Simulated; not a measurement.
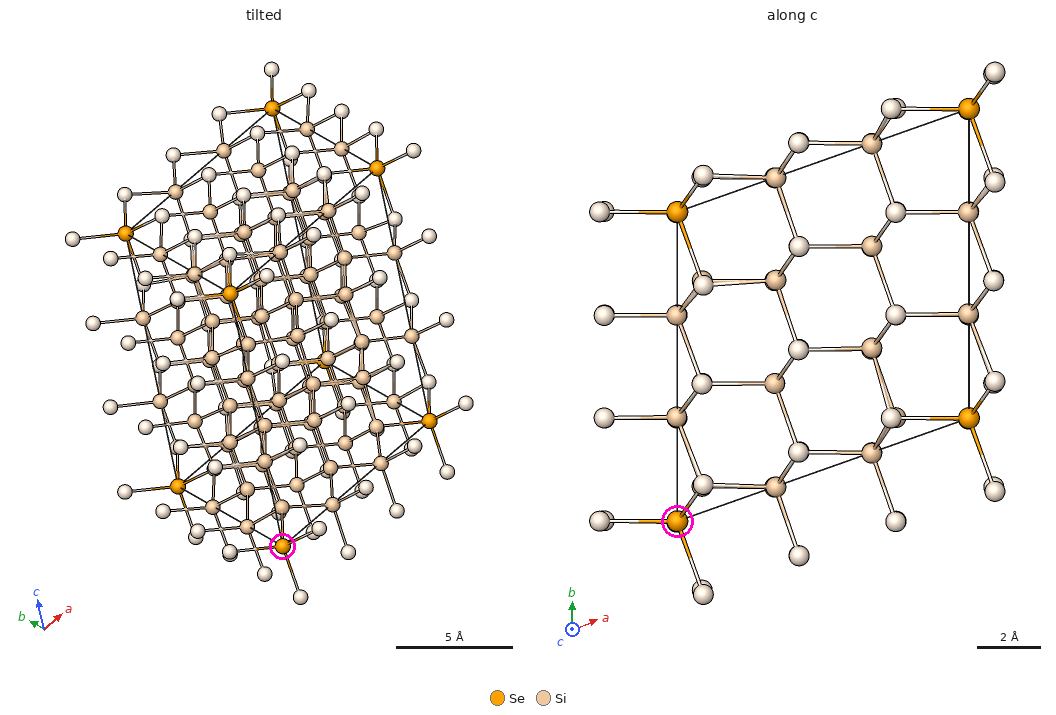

Structure drawing (ball-and-stick), viewed slightly off an axis and along the c axis. The parallelepiped is the simulation cell. Periodic images bonded to atoms of the box are shown as well, in fainter colours.

Cell constants: a = 11.52 Å, b = 11.52 Å, c = 11.52 Å, α = 60.00°, β = 60.00°, γ = 60.00°.

Bonding distances used: Se–Si up to 2.68 Å, Si–Si up to 2.58 Å (cut-off distances).

The composition is Si$_{53}$Se.

What kind of lattice is this?

Answer. Face-centred cubic.

What element is marked by the ring, and how is it coordinated?

Answer. It is the only selenium atom in the cell, bonded to four Si in a tetrahedral arrangement at about 2.5 Å.

How far does the bonding extend?

Answer. The bonds build a three-dimensional framework.

How many bonds does each kind of atom form?

Answer. Taking the drawn bonds, one finds coordination numbers of Si 4.

The initial geometry was a measured structure from the Crystallography Open Database, repeated into a supercell with a point defect put in. The atoms were relaxed in a fixed cell with the program, DFT, PBE, plane-wave PAW, scalar-relativistic, frozen cores.

Cost: the run behind this (54 atoms in its input) took 51 s of wall time on 4 threads of Intel Xeon 6975P-C (Granite Rapids), with a peak memory of 3.7 GiB. Command: `dft run input.yaml --threads 4 --pin off --max-ram 8192MiB --backend cpu --events-out ev --progress --plain --runs-dir out`. The host was shared with other jobs. The program was a development build.
